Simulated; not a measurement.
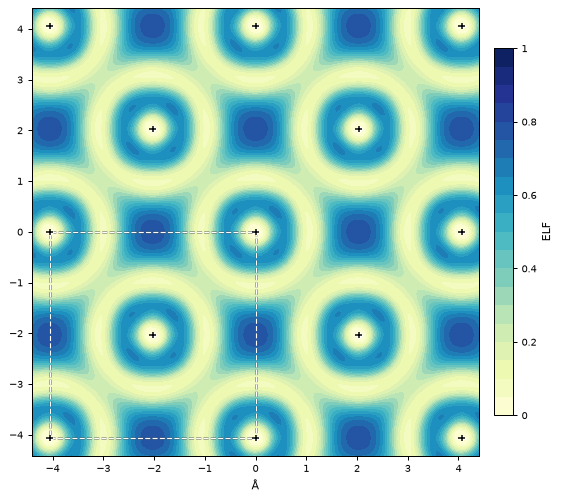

The ELF on a plane through atoms (crosses mark nuclei in the plane).

Computed with DFT r2SCAN, scalar-relativistic, plane waves, PAW.

Candidates:
A. Ti, a = 4.06 Å, b = 4.06 Å, c = 4.06 Å, α = 90.00°, β = 90.00°, γ = 90.00°. Space group Fm-3m; computed pressure about 4 GPa in this cell; computed without spin polarisation.
B. CuO, a = 2.95 Å, b = 2.95 Å, c = 5.15 Å, α = 90.00°, β = 90.00°, γ = 90.16°. Space group Cccm; a cell that goes back to a database of computed crystals (as listed there, or changed since), not necessarily the ambient phase; computed pressure about −5 GPa in this cell; spin-polarised.
C. SiO$_{2}$, a = 5.03 Å, b = 5.03 Å, c = 7.38 Å, α = 90.00°, β = 90.00°, γ = 90.00°. Space group I-42d; computed pressure about −4 GPa in this cell.

### Which candidate gave the map?

Candidate A: Ti on the (010) plane of the conventional cell, which holds Ti. Ti–Ti (2.87 Å): the ELF is about 0.20 at the midpoint (no localised pair shows between them).

Run times: 3 timed runs behind this (r2SCAN single point) took 8.7 s to 10 min of wall time each, on one thread of Arm Neoverse V1 or Arm Neoverse V2. The hosts were shared, so the times are rough. The program was a development build.
